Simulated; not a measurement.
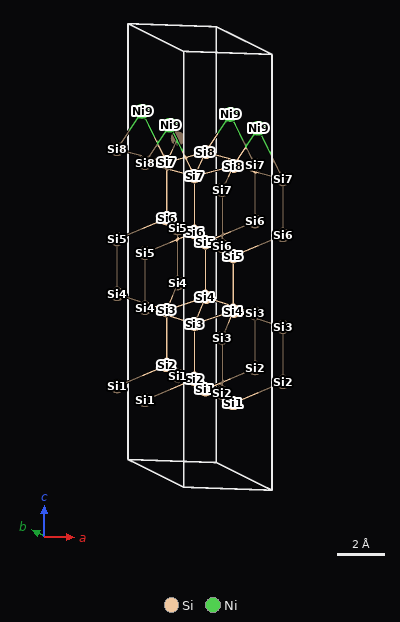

The input geometry (ball-and-stick view of the 1 × 2 repeat of the cell, with the vacuum cut short, seen slightly off an axis; neighbours outside the cell are drawn fainter; atoms are numbered from 1 in the order of the input). Near neighbours in the crystal (not all of them lie inside the picture): Si has 3 Si at 2.36 Å; Si has 4 Si at 2.36 to 2.43 Å; Si has 1 Ni at 2.51 Å and 4 Si at 2.32 to 2.43 Å; Si has 1 Ni at 1.93 Å and 3 Si at 2.32 Å; Ni has 2 Si at 1.93 to 2.51 Å.

## Geometry relaxation of NiSi8 (part 1 of 3)

System: NiSi8 (slab, 9 atoms in the cell).
Method: DFT PBE, scalar-relativistic, plane waves, PAW, PAW set soft_1.

The structure derives from a Materials Project entry. The run did not end well. The input holds or restrains some coordinates. Figures and captions count atoms from 1; the log counts them from 0 in places.

### Input file
```yaml
crystal:
  lattice:
    - [3.8510822046, 0.0, 0.0]
    - [-1.9255411023, 3.3351350213, 0.0]
    - [0.0, 0.0, 25.7458743228]
  atoms:
    - { symbol: Si, position: [0.6666666667, 0.3333333333, 0.1553646984] }
    - { symbol: Si, position: [0.3333333333, 0.6666666667, 0.1864797866] }
    - { symbol: Si, position: [0.3333333333, 0.6666666667, 0.2789705434] }
    - { symbol: Si, position: [0.6666666667, 0.3333333333, 0.3100856316] }
    - { symbol: Si, position: [0.6666666667, 0.3333333333, 0.4023777062] }
    - { symbol: Si, position: [0.3333333333, 0.6666666667, 0.4328816134] }
    - { symbol: Si, position: [0.3333333333, 0.6666666667, 0.5270845163] }
    - { symbol: Si, position: [0.6666666667, 0.3333333333, 0.553326492] }
    - { symbol: Ni, position: [1.0, 0.5, 0.6146955479], spin: 2.0 }
basis:
  ecutwfc: 420
kpoints:
  mp_grid: { grid: [9, 9, 1] }
hamiltonian:
  xc: pbe
  pseudopotentials: { kind: paw, paw: { folder: soft_1 } }
scf:
  occupations: { method: gaussian, width: 0.05 }
output:
  forces: true
  eigenvalues: true
  populations: true
magnetization:
  spin_polarized: true
relax:
  adjacent_minimum: "off"
  f_tol: 0.025
  max_steps: 30
  constraints: [{ sites: [0, 1, 2, 3, 4, 5] }, { sites: [8], fix: xy }]
efield:
  axis: 3
  dipole_correction: true
  ramp_width: 0.04
```

Launched with:
```bash
dft run input.yaml --threads 2 --pin off --max-ram 6144MiB --backend cpu --events-out ev --progress --plain --runs-dir out
```

### Output
```
Engine: dft, aarch64-unknown-linux-gnu
Pseudopotentials: kind: paw
Pseudopotential: Si, paw, valence charge 4, recommended cutoff 420 eV (normal), [file]
Pseudopotential: Ni, paw, valence charge 18, recommended cutoff 420 eV (normal), [file]
Functional definition: PBE
  parameter kappa = 0.804
  parameter beta = 0.06672455060314922
  exchange = pbe_x(kappa = kappa, mu = beta*pi^2/3)
  correlation = pbe_c(beta = beta)
Crystal: 9 atoms, lattice volume = 330.677 Å³
Basis set: ecut = 420 eV, 6447 PW (Γ), exchange–correlation on 54×54×360 points (8 copies of the dense FFT grid, shifted against one another)
Bands: 35, of which v1, the nominal top of the filled ones, is band 25 counted from 1 (24 counted from 0)
Symmetry: 2 space group operations
k-points: 25 of 81 (time reversal used)
Non-local potential: Si, projectors of the file, l = 0: 2, l = 1: 2, l = 2: 1
Non-local potential: Ni, projectors of the file, l = 0: 3, l = 1: 2, l = 2: 3, l = 3: 1
PAW form: soft (Blöchl's): semilocal exchange-correlation on the pseudo side does not see the compensation charge
PAW one-centre angular grid: Si, 110 points (default); XC on 64 Gauss nodes
PAW one-centre angular grid: Ni, 590 points (default); XC on 64 Gauss nodes
Initial density: superposition of atomic densities (neutral atoms: chi_scale 0, normalization atom)
Starting moments: Σ|m| = 2 μB on 1 of 9 sites
Initial wavefunctions: pseudopotential atomic-orbital guess
Functional: x = pbe(κ = 0.804, μ = 0.2195149727645171), c = pbe(β = 0.06672455060314922)
SCF iter   1: F=—  HF=-10921.076075 eV  |F-HF|=—  |Δ(HF+E_count)|=         —  Δρ=2.79e-2 (↑2.13e-2 ↓2.79e-2)  dr2=8.37e0  dr2_m=8.98e-1  M=1.177 μB ∫|m|=1.484 μB  β_m=0.73  ethr=3.10e-3  p=0.000 e·Å  D=4.26e-6 V/Å  ΔV_dip=-0.00 eV  dr2_dipole=1.55e0  V_vac-E_F(+/−)=6.26/6.26 eV  ⟨swp⟩=11.3  Hψ=11497  notcnv=0  defer=4
Mixer restart at iter 1: flushing history
efield: sawtooth ramp at fractional position 0.8650 (placed from the atoms, in the widest stretch of the axis that holds none; the zero of the levels goes with the place), width 0.0400; the density the first Hamiltonian is built on has a dipole p = 0.000 e·Å; the dipole correction subtracts the counter field D = 4.26e-6 V/Å, which shifts the + side's vacuum level by -0.00 eV against the − side's; the planar-averaged density in the ramp window peaks in size at 4.8e-6 e/Å³
preconditioner: auto → LDOS  [metal: Δε(μ)=0.006 eV  Ē_g=7.084 eV  σ=0.050 eV  W_gap=0.07  n_scr=46 (ndim 8)  ℏωp=13.2 eV  f_vac=0.390  D(μ)=10.21/eV (n_scr^D=84)]
spin=Collinear: LDOS preconditioning applied to the charge; magnetization (m = ρ↑ − ρ↓) channel mixes plain (no charge-response kernel on spin).
SCF iter   2: F=—  HF=-10920.796095 eV  |F-HF|=—  |Δ(HF+E_count)|=   2.80e-1  Δρ=1.42e-2 (↑1.39e-2 ↓1.42e-2)  dr2=3.14e0  dr2_m=2.04e-1  M=1.078 μB ∫|m|=1.421 μB  β_m=0.49  ethr=3.10e-3  p=0.089 e·Å  D=4.86e-2 V/Å  ΔV_dip=-1.25 eV  dr2_dipole=4.11e-2  V_vac-E_F(+/−)=4.84/6.09 eV  ⟨swp⟩=3.1  Hψ=3432  notcnv=0  defer=161
density mixer auto → msr1: a metal under ldos (density of states about μ 0.99 of a free-electron gas's, 46 screened modes)
SCF iter   3: F=—  HF=-10921.378913 eV  |F-HF|=—  |Δ(HF+E_count)|=   5.83e-1  Δρ=8.38e-3 (↑5.56e-3 ↓8.38e-3)  dr2=1.85e0  dr2_m=9.45e-2  M=0.899 μB ∫|m|=1.176 μB  β_m=0.74  ethr=3.10e-3  p=0.152 e·Å  D=8.34e-2 V/Å  ΔV_dip=-2.15 eV  dr2_dipole=1.77e0  V_vac-E_F(+/−)=3.57/5.72 eV  ⟨swp⟩=3.5  Hψ=3220  notcnv=0  defer=161
SCF iter   4: F=—  HF=-10921.740489 eV  |F-HF|=—  |Δ(HF+E_count)|=   3.62e-1  Δρ=6.93e-3 (↑6.53e-3 ↓6.93e-3)  dr2=1.27e0  dr2_m=1.22e-1  M=0.930 μB ∫|m|=1.097 μB  β_m=0.87  ethr=3.10e-3  p=0.113 e·Å  D=6.20e-2 V/Å  ΔV_dip=-1.60 eV  dr2_dipole=1.18e0  V_vac-E_F(+/−)=3.82/5.42 eV  ⟨swp⟩=2.1  Hψ=2378  notcnv=0  defer=164
SCF iter   5: F=—  HF=-10921.993677 eV  |F-HF|=—  |Δ(HF+E_count)|=   2.53e-1  Δρ=1.19e-2 (↑5.36e-3 ↓1.19e-2)  dr2=7.11e-1  dr2_m=4.02e-2  M=1.160 μB ∫|m|=1.214 μB  β_m=0.71  ethr=2.53e-3  p=0.079 e·Å  D=4.31e-2 V/Å  ΔV_dip=-1.11 eV  dr2_dipole=1.04e-1  V_vac-E_F(+/−)=3.90/5.01 eV  ⟨swp⟩=2.5  Hψ=2500  notcnv=0  defer=171
SCF iter   6: F=—  HF=-10921.888699 eV  |F-HF|=—  |Δ(HF+E_count)|=   1.05e-1  Δρ=2.88e-3 (↑2.88e-3 ↓1.90e-3)  dr2=6.14e-2  dr2_m=1.19e-2  M=1.306 μB ∫|m|=1.351 μB  β_m=0.71  ethr=1.42e-3  p=0.072 e·Å  D=3.92e-2 V/Å  ΔV_dip=-1.01 eV  dr2_dipole=4.72e-2  V_vac-E_F(+/−)=3.85/4.85 eV  ⟨swp⟩=2.3  Hψ=3016  notcnv=0  defer=166
SCF iter   7: F=—  HF=-10921.912270 eV  |F-HF|=—  |Δ(HF+E_count)|=         —  Δρ=2.49e-3 (↑1.49e-3 ↓2.49e-3)  dr2=2.47e-2  dr2_m=1.13e-2  M=1.447 μB ∫|m|=1.484 μB  β_m=0.71  ethr=1.23e-4  p=0.058 e·Å  D=3.19e-2 V/Å  ΔV_dip=-0.82 eV  dr2_dipole=1.67e-2  V_vac-E_F(+/−)=3.95/4.77 eV  ⟨swp⟩=2.7  Hψ=2937  notcnv=0  defer=166
SCF iter   8: F=—  HF=-10921.924671 eV  |F-HF|=—  |Δ(HF+E_count)|=   1.24e-2  Δρ=1.10e-3 (↑5.91e-4 ↓1.10e-3)  dr2=3.40e-2  dr2_m=1.70e-3  M=1.517 μB ∫|m|=1.559 μB  β_m=0.85  ethr=4.93e-5  p=0.055 e·Å  D=3.03e-2 V/Å  ΔV_dip=-0.78 eV  dr2_dipole=3.07e-2  V_vac-E_F(+/−)=3.94/4.72 eV  ⟨swp⟩=2.5  Hψ=2983  notcnv=0  defer=166
SCF iter   9: F=—  HF=-10921.929098 eV  |F-HF|=—  |Δ(HF+E_count)|=   4.43e-3  Δρ=7.49e-4 (↑5.31e-4 ↓7.49e-4)  dr2=2.33e-2  dr2_m=9.62e-4  M=1.573 μB ∫|m|=1.617 μB  β_m=0.93  ethr=4.93e-5  p=0.053 e·Å  D=2.88e-2 V/Å  ΔV_dip=-0.74 eV  dr2_dipole=2.27e-2  V_vac-E_F(+/−)=3.96/4.70 eV  ⟨swp⟩=2.0  Hψ=1965  notcnv=0  defer=166
SCF iter  10: F=—  HF=-10921.930473 eV  |F-HF|=—  |Δ(HF+E_count)|=   1.37e-3  Δρ=5.30e-4 (↑5.30e-4 ↓3.55e-4)  dr2=5.65e-3  dr2_m=7.01e-5  M=1.647 μB ∫|m|=1.698 μB  β_m=0.96  ethr=4.65e-5  p=0.046 e·Å  D=2.51e-2 V/Å  ΔV_dip=-0.65 eV  dr2_dipole=3.46e-3  V_vac-E_F(+/−)=4.04/4.68 eV  ⟨swp⟩=2.3  Hψ=2514  notcnv=0  defer=166
SCF iter  11: F=—  HF=-10921.930577 eV  |F-HF|=—  |Δ(HF+E_count)|=   1.04e-4  Δρ=1.68e-4 (↑1.68e-4 ↓1.21e-4)  dr2=6.78e-4  dr2_m=4.16e-5  M=1.675 μB ∫|m|=1.729 μB  β_m=0.90  ethr=1.13e-5  p=0.046 e·Å  D=2.51e-2 V/Å  ΔV_dip=-0.65 eV  dr2_dipole=4.03e-4  V_vac-E_F(+/−)=4.03/4.68 eV  ⟨swp⟩=2.5  Hψ=2581  notcnv=0  defer=165
SCF iter  12: F=—  HF=-10921.930602 eV  |F-HF|=—  |Δ(HF+E_count)|=   2.54e-5  Δρ=4.49e-5 (↑3.36e-5 ↓4.49e-5)  dr2=9.29e-5  dr2_m=1.44e-6  M=1.681 μB ∫|m|=1.735 μB  β_m=0.94  ethr=1.36e-6  p=0.046 e·Å  D=2.52e-2 V/Å  ΔV_dip=-0.65 eV  dr2_dipole=3.98e-5  V_vac-E_F(+/−)=4.03/4.68 eV  ⟨swp⟩=2.3  Hψ=2653  notcnv=0  defer=165
SCF iter  13: F=—  HF=-10921.930603 eV  |F-HF|=—  |Δ(HF+E_count)|=   1.03e-6  Δρ=1.33e-5 (↑1.13e-5 ↓1.33e-5)  dr2=7.82e-6  dr2_m=1.98e-7  M=1.682 μB ∫|m|=1.737 μB  β_m=0.89  ethr=1.86e-7  p=0.047 e·Å  D=2.55e-2 V/Å  ΔV_dip=-0.66 eV  dr2_dipole=2.50e-6  V_vac-E_F(+/−)=4.02/4.68 eV  ⟨swp⟩=1.7  Hψ=2147  notcnv=0  defer=165
SCF iter  14: F=-10921.930601 eV  HF=-10921.930604 eV  |F-HF|=3.34e-6  |Δ(HF+E_count)|=   9.06e-7  Δρ=2.01e-5 (↑1.45e-5 ↓2.01e-5)  dr2=3.55e-6  dr2_m=5.01e-8  M=1.683 μB ∫|m|=1.738 μB  ethr=1.56e-8  p=0.047 e·Å  D=2.56e-2 V/Å  ΔV_dip=-0.66 eV  dr2_dipole=3.71e-8  V_vac-E_F(+/−)=4.02/4.68 eV  ⟨swp⟩=15.7  Hψ=11849  notcnv=0
SCF 1 converged in 14 iterations: F = -10921.930601 eV  dr2 = 3.55e-6
  greatest PAW one-centre occupation: 1.002 electrons in one spin orbital (limit 2), on the Ni atom at site 8 (counted from 0), in its partial waves of l = 1
relax step   1: F+E_penalty+E_count = -10921.93060078 eV  Δ(F+E_penalty+E_count) = +0.000e0 eV  max|allowed force component| = 2.443e0 eV/Å  Δτ_max = 0.0000 Å  (14 SCF iters, dr2 threshold 1.56e-5 eV, accepted)
Initial density: handed on by an earlier stage of this run
Starting moments: Σ|m| = 2 μB on 1 of 9 sites; this step starts from the density that it was given
Initial wavefunctions: those handed on with the density
iter 1 solved again at ethr=2.83e-4 eV; its pass at ethr=3.10e-3 eV (dr2=1.42e-1 eV) is discarded
SCF iter   1: F=—  HF=-10922.292658 eV  |F-HF|=—  |Δ(HF+E_count)|=         —  Δρ=4.97e-3 (↑3.92e-3 ↓4.97e-3)  dr2=1.34e-1  dr2_m=3.29e-2  M=1.656 μB ∫|m|=1.715 μB  β_m=1.00  ethr=2.83e-4  p=0.047 e·Å  D=2.56e-2 V/Å  ΔV_dip=-0.66 eV  dr2_dipole=8.40e-3  V_vac-E_F(+/−)=4.02/4.68 eV  ⟨swp⟩=1.3  Hψ=7960  notcnv=0  defer=170
efield: sawtooth ramp at fractional position 0.8650 (handed on by an earlier solve), width 0.0400; the density the first Hamiltonian is built on has a dipole p = 0.047 e·Å; the dipole correction subtracts the counter field D = 2.56e-2 V/Å, which shifts the + side's vacuum level by -0.66 eV against the − side's; the planar-averaged density in the ramp window peaks in size at 7.1e-6 e/Å³
preconditioner: auto → LDOS  [metal: Δε(μ)=0.017 eV  Ē_g=6.712 eV  σ=0.050 eV  W_gap=0.18  n_scr=46 (ndim 8)  ℏωp=13.2 eV  f_vac=0.401  D(μ)=4.57/eV (n_scr^D=12)]
spin=Collinear: LDOS preconditioning applied to the charge; magnetization (m = ρ↑ − ρ↓) channel mixes plain (no charge-response kernel on spin).
SCF iter   2: F=—  HF=-10922.287322 eV  |F-HF|=—  |Δ(HF+E_count)|=   5.34e-3  Δρ=1.94e-3 (↑1.94e-3 ↓1.88e-3)  dr2=4.44e-2  dr2_m=2.66e-4  M=1.653 μB ∫|m|=1.712 μB  β_m=0.36  ethr=2.68e-4  p=0.044 e·Å  D=2.43e-2 V/Å  ΔV_dip=-0.62 eV  dr2_dipole=5.03e-3  V_vac-E_F(+/−)=4.06/4.68 eV  ⟨swp⟩=2.0  Hψ=2000  notcnv=0  defer=178
density mixer auto → msr1: a metal under ldos (density of states about μ 1.04 of a free-electron gas's, 46 screened modes)
SCF iter   3: F=—  HF=-10922.282693 eV  |F-HF|=—  |Δ(HF+E_count)|=   4.63e-3  Δρ=1.42e-3 (↑1.42e-3 ↓1.28e-3)  dr2=8.03e-3  dr2_m=3.19e-3  M=1.660 μB ∫|m|=1.718 μB  β_m=0.65  ethr=8.87e-5  p=0.042 e·Å  D=2.32e-2 V/Å  ΔV_dip=-0.60 eV  dr2_dipole=1.29e-3  V_vac-E_F(+/−)=4.08/4.68 eV  ⟨swp⟩=2.5  Hψ=2506  notcnv=0  defer=178
SCF iter   4: F=—  HF=-10922.285246 eV  |F-HF|=—  |Δ(HF+E_count)|=   2.55e-3  Δρ=6.06e-4 (↑3.40e-4 ↓6.06e-4)  dr2=7.16e-4  dr2_m=6.17e-4  M=1.681 μB ∫|m|=1.740 μB  β_m=0.81  ethr=1.61e-5  p=0.042 e·Å  D=2.30e-2 V/Å  ΔV_dip=-0.59 eV  dr2_dipole=8.25e-5  V_vac-E_F(+/−)=4.08/4.67 eV  ⟨swp⟩=2.0  Hψ=2362  notcnv=0  defer=178
SCF iter   5: F=—  HF=-10922.285374 eV  |F-HF|=—  |Δ(HF+E_count)|=   1.27e-4  Δρ=2.63e-4 (↑2.63e-4 ↓8.23e-5)  dr2=8.99e-5  dr2_m=8.12e-5  M=1.682 μB ∫|m|=1.742 μB  β_m=0.91  ethr=1.43e-6  p=0.042 e·Å  D=2.27e-2 V/Å  ΔV_dip=-0.58 eV  dr2_dipole=1.06e-5  V_vac-E_F(+/−)=4.09/4.67 eV  ⟨swp⟩=2.3  Hψ=2773  notcnv=0  defer=178
SCF iter   6: F=—  HF=-10922.285413 eV  |F-HF|=—  |Δ(HF+E_count)|=   3.97e-5  Δρ=2.36e-4 (↑8.44e-5 ↓2.36e-4)  dr2=1.93e-4  dr2_m=2.12e-5  M=1.687 μB ∫|m|=1.748 μB  β_m=0.73  ethr=1.80e-7  p=0.042 e·Å  D=2.29e-2 V/Å  ΔV_dip=-0.59 eV  dr2_dipole=1.77e-6  V_vac-E_F(+/−)=4.09/4.68 eV  ⟨swp⟩=2.0  Hψ=3014  notcnv=0  defer=178
SCF iter   7: F=—  HF=-10922.285368 eV  |F-HF|=—  |Δ(HF+E_count)|=   4.50e-5  Δρ=3.13e-5 (↑2.99e-5 ↓3.13e-5)  dr2=8.21e-6  dr2_m=1.37e-7  M=1.686 μB ∫|m|=1.747 μB  β_m=0.73  ethr=1.80e-7  p=0.042 e·Å  D=2.28e-2 V/Å  ΔV_dip=-0.59 eV  dr2_dipole=4.72e-8  V_vac-E_F(+/−)=4.09/4.68 eV  ⟨swp⟩=2.0  Hψ=3000  notcnv=0  defer=178
SCF iter   8: F=-10922.285368 eV  HF=-10922.285369 eV  |F-HF|=1.08e-6  |Δ(HF+E_count)|=   8.58e-7  Δρ=1.13e-5 (↑7.58e-6 ↓1.13e-5)  dr2=1.08e-6  dr2_m=4.57e-8  M=1.687 μB ∫|m|=1.748 μB  ethr=1.64e-8  p=0.042 e·Å  D=2.28e-2 V/Å  ΔV_dip=-0.59 eV  dr2_dipole=2.19e-7  V_vac-E_F(+/−)=4.09/4.68 eV  ⟨swp⟩=12.0  Hψ=8940  notcnv=0
SCF 2 converged in 8 iterations: F = -10922.285368 eV  dr2 = 1.08e-6
  greatest PAW one-centre occupation: 1.001 electrons in one spin orbital (limit 2), on the Ni atom at site 8 (counted from 0), in its partial waves of l = 1
relax step   2: F+E_penalty+E_count = -10922.28536819 eV  Δ(F+E_penalty+E_count) = -3.548e-1 eV  max|allowed force component| = 1.088e0 eV/Å  Δτ_max = 0.1931 Å  (8 SCF iters, dr2 threshold 1.00e-4 eV, accepted)
[... from here on the SCF iterations and repeated set-up lines of each step are left out, up to the last step ...]
SCF 3 converged in 7 iterations: F = -10922.456591 eV  dr2 = 1.76e-5
relax step   3: F+E_penalty+E_count = -10922.45659134 eV  Δ(F+E_penalty+E_count) = -1.712e-1 eV  max|allowed force component| = 4.409e-1 eV/Å  Δτ_max = 0.1921 Å  (7 SCF iters, dr2 threshold 7.39e-5 eV, accepted)
SCF 4 converged in 8 iterations: F = -10922.632253 eV  dr2 = 4.47e-7
relax step   4: F+E_penalty+E_count = -10922.63225307 eV  Δ(F+E_penalty+E_count) = -1.757e-1 eV  max|allowed force component| = 6.081e-1 eV/Å  Δτ_max = 0.2000 Å  (8 SCF iters, dr2 threshold 3.19e-5 eV, accepted)
SCF 5 converged in 8 iterations: F = -10922.814085 eV  dr2 = 4.42e-6
relax step   5: F+E_penalty+E_count = -10922.81408496 eV  Δ(F+E_penalty+E_count) = -1.818e-1 eV  max|allowed force component| = 7.725e-1 eV/Å  Δτ_max = 0.1983 Å  (8 SCF iters, dr2 threshold 6.07e-5 eV, accepted)
SCF 6 converged in 8 iterations: F = -10923.020701 eV  dr2 = 6.14e-5
relax step   6: F+E_penalty+E_count = -10923.02070063 eV  Δ(F+E_penalty+E_count) = -2.066e-1 eV  max|allowed force component| = 5.490e-1 eV/Å  Δτ_max = 0.1952 Å  (8 SCF iters, dr2 threshold 1.00e-4 eV, accepted)
SCF 7 converged in 8 iterations: F = -10923.123331 eV  dr2 = 2.99e-6
relax step   7: F+E_penalty+E_count = -10923.12333132 eV  Δ(F+E_penalty+E_count) = -1.026e-1 eV  max|allowed force component| = 2.967e-1 eV/Å  Δτ_max = 0.1990 Å  (8 SCF iters, dr2 threshold 1.00e-4 eV, accepted)
SCF 8 converged in 7 iterations: F = -10923.161006 eV  dr2 = 1.10e-6
relax step   8: F+E_penalty+E_count = -10923.16100563 eV  Δ(F+E_penalty+E_count) = -3.767e-2 eV  max|allowed force component| = 1.194e-1 eV/Å  Δτ_max = 0.2000 Å  (7 SCF iters, dr2 threshold 2.57e-5 eV, accepted)
SCF 9 converged in 11 iterations: F = -10923.182474 eV  dr2 = 7.68e-7
relax step   9: F+E_penalty+E_count = -10923.18247398 eV  Δ(F+E_penalty+E_count) = -2.147e-2 eV  max|allowed force component| = 2.638e-2 eV/Å  Δτ_max = 0.1952 Å  (11 SCF iters, dr2 threshold 2.31e-6 eV, accepted)
```

Run time: the PBE relaxation behind this (9 atoms in its input) was stopped at its time limit after 11 min of wall time on 2 threads of Arm Neoverse N1, with a peak memory of 1 GiB. The host was shared, and the program was a development build.
